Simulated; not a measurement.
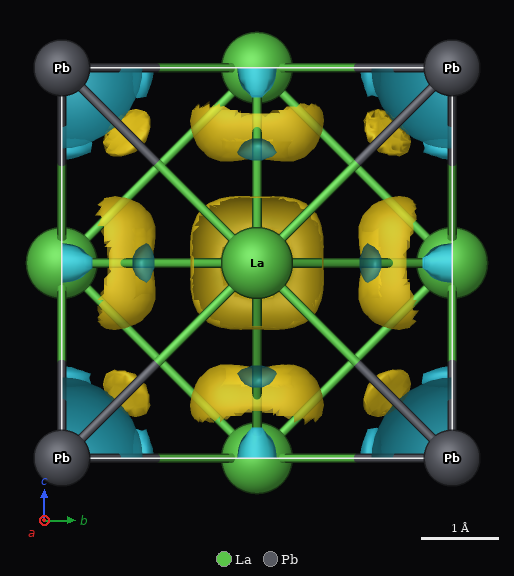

La3Pb. Density of the crystal less the sum of free-atom densities: yellow surfaces at +0.015 and cyan ones at −0.015 e/Å³, in the conventional cell seen along the a axis (the regions close to the nuclei are left out). Cores are masked to 1.0 Å (La) and 0.9 Å (Pb).

Space group Pm-3m. The cell comes from a database of computed structures, not from a measurement.

Method: DFT PBE, scalar-relativistic, plane waves, PAW.

Core electrons are frozen (PAW), so the fields are smoothed inside the atomic spheres.

The calculation's input:

```
crystal:
  lattice:
    - [5.0733231467, 0.0, 0.0]
    - [0.0, 5.0733231467, 0.0]
    - [0.0, 0.0, 5.0733231467]
  atoms:
    - { symbol: La, position: [0.5, 0.5, 0.0] }
    - { symbol: La, position: [0.5, 0.0, 0.5] }
    - { symbol: La, position: [0.0, 0.5, 0.5] }
    - { symbol: Pb, position: [0.0, 0.0, 0.0] }
basis:
  ecutwfc: 420
  fft_grid_basis: typed
kpoints:
  mp_grid: { grid: [8, 8, 8] }
hamiltonian:
  xc: pbe
scf:
  occupations: { method: gaussian, width: 0.05 }
output:
  forces: true
  stress: true
  eigenvalues: true
  bader: true
  write_density: true
  volumetric_format: npy
  elf: true
```

Command:

```sh
dft run input.yaml --threads 1 --pin off --max-ram 2560MiB --backend cpu --events-out ev --progress --plain --runs-dir out
```

The picture shows the conventional cell (a = 5.07 Å, b = 5.07 Å, c = 5.07 Å, α = 90.00°, β = 90.00°, γ = 90.00°).

Q: Where does charge go when the atoms form this crystal?

A: La–La (3.59 Å): Δρ is about zero at the midpoint.
La–Pb (3.59 Å): Δρ is +0.007 e/Å³ at the midpoint.
Over the whole cell, outside the masked cores, the largest gain lies at the edge of the masked core of La, and the largest loss lies at the edge of the masked core of Pb.
The rearranged charge, half the integral of |Δρ|, is about 0.18 e an atom.
Bader charges: La +0.51 and Pb −1.53 e. Among metals such charges hang on how the charge between the atoms is shared out.

Q: Metal or insulator at this level?

A: It is a metal at this level of theory.

Run time: 23 s on 1 thread of Intel(R) Xeon(R) Platinum 8559C (Emerald Rapids), on a shared host, peak memory 0.56 GiB.
